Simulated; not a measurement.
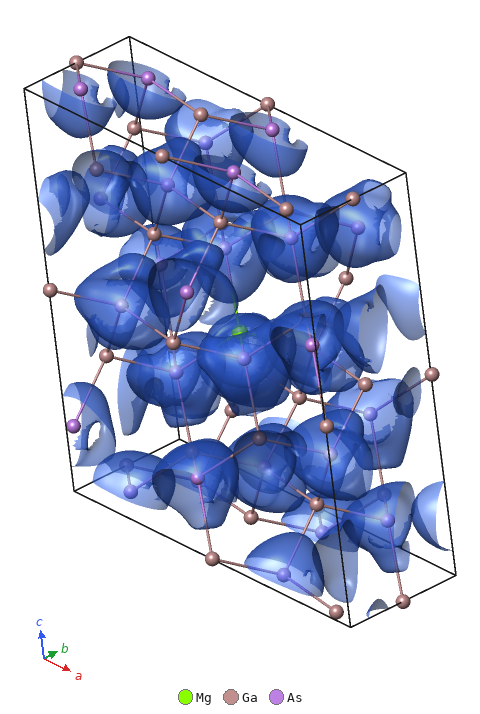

Mg on a gallium site in GaAs (48-site supercell, charge −1 at the neutral defect's positions). Change of density from the neutral defect, for each electron added, positive where density is gained: blue surfaces at +0.0015, none at −0.0015 1/Å³, in the supercell (defect at the centre) seen slightly off an axis (the regions close to the nuclei are left out). Cores are masked to 0.9 Å (Mg), 0.8 Å (Ga) and 0.8 Å (As).

Host space group P6_3mc; k mesh 2×2×2, Gaussian smearing of 0.05 eV; spin-polarised; the charge is compensated by a uniform background, with no correction for the cell's size. The host cell comes from a database of computed structures, not from a measurement. The defect started at one place with small seeded moments; other sites and spin states weren't tried.

Theory: DFT PBE, scalar-relativistic, plane waves, PAW.

In a PAW calculation such maps are meaningful between the atoms, not at the nuclei.

**Does the defect hold the charge?**

The map is the change of the whole density, so it holds the host's screening as well as the carrier: under 10 % of it stands above the even share that like atoms far from the site hold, and about 15 % lies on the five atoms within 2.6 Å of the site, out of 48.
- Shares are sums over atomic cells sized by the Bader volumes.
- Neither charge state keeps a moment in this calculation; in the one with an odd electron count both spins share partly filled bands, which isn't shown to be the ground state.
- The neutral cell has no gap at its Fermi level: its highest electrons sit in a partly filled band, so moments needn't be whole; PBE's narrow gaps, its spreading of carriers and the small cell can add to this.

Timing: 4 timed runs behind this (inputs of 48 atoms) took 12 s to 2.2 min of wall time each, on 8 threads of Intel Xeon 6975P-C (Granite Rapids). Launch command: `dft run input.yaml --threads 8 --pin off --max-ram 16384MiB --backend cpu --events-out ev --progress --plain --runs-dir out`. The machines were shared, and the program was a development build.
